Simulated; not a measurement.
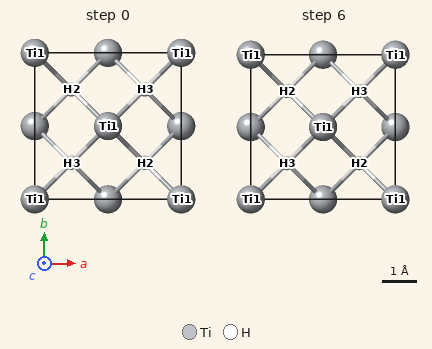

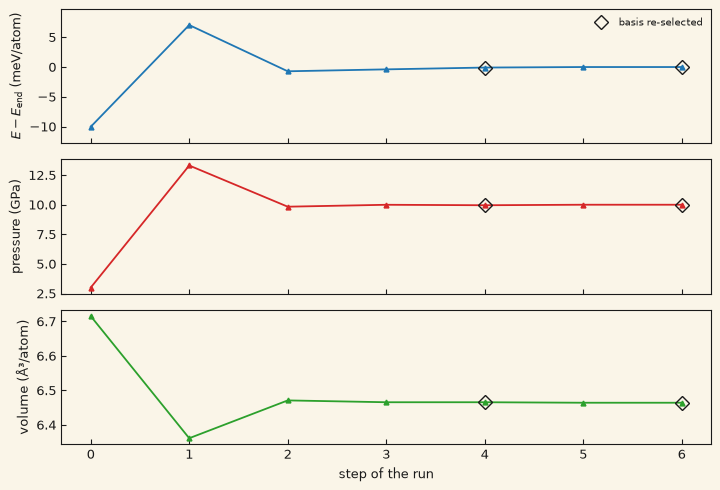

First and last geometry of a relaxation of a crystal of TiH2 (set up in Fm-3m), with the history of the run. The picture is a ball-and-stick view of the conventional cell (4 times the calculation's cell), seen along the c axis. Lengths and directions refer to the drawn axes.

Case: relaxed at 10 GPa.

Computed with DFT LDA, scalar-relativistic, plane waves, PAW.

Input
```yaml
crystal:
  lattice:
    - [-1.5271315592, 1.5271315592, 2.1596592554]
    - [1.5271315592, -1.5271315592, 2.1596592554]
    - [1.5271315592, 1.5271315592, -2.1596592554]
  atoms:
    - { symbol: Ti, position: [0.0, 0.0, 0.0] }
    - { symbol: H, position: [0.75, 0.25, 0.5] }
    - { symbol: H, position: [0.25, 0.75, 0.5] }
basis:
  ecutwfc: 420
kpoints:
  mp_grid: { grid: [20, 20, 20] }
hamiltonian:
  xc: lda
scf:
  occupations: { method: fermi_dirac, width: 0.15 }
output:
  forces: true
  stress: true
  eigenvalues: true
relax:
  adjacent_minimum: "off"
  f_tol: 0.001
  max_steps: 60
  cell: { stress_tol: 0.02, p_target: 10.0 }
```

Command:
```bash
dft run input.yaml --threads 1 --pin off --max-ram 3072MiB --backend cpu --events-out ev --progress --plain --runs-dir out
```

Read the history and describe the run.

Answer. It converged. The atoms keep their places relative to the cell (all moves are under 0.005 Å). Cell: a = b = c 4.319 → 4.265 Å (−1.3 %). Volume −3.7 %. Near-neighbour distances that change, for instance: Ti1–Ti1 3.054 → 3.016 Å, Ti1–H2 1.870 → 1.847 Å. The space group stays Fm-3m (No. 225). After 4 accepted moves (6 points after the start) the energy has risen by 10.0 meV per atom. With the target pressure of 10 GPa, the enthalpy E + pV changes by −5.7 meV per atom. All forces vanish by symmetry, so only the cell relaxes. Pressure: 3.00 GPa at the start and 10.00 GPa at the end. At 2 points the geometry stayed and the basis and grid were re-selected for the new cell (energy shift of 0.3 meV per atom at most each time).

```
step  E − E(0), meV/atom  pressure, GPa  volume, Å³/atom                      note
   0                0.00           3.00            6.715                          
   1               17.07          13.32            6.361                          
   2                9.31           9.83            6.471                          
   3                9.63          10.00            6.466                          
   4                9.94           9.96            6.466  same geometry, new basis
   5               10.02          10.00            6.464                          
   6               10.02          10.00            6.464  same geometry, new basis
```

Time and hardware: the LDA cell relaxation behind this (3 atoms in its input) took 50 s of wall time on one thread of Arm Neoverse V2, with a peak memory of 0.48 GiB. The host was shared, so the time is rough. The program was a development build.
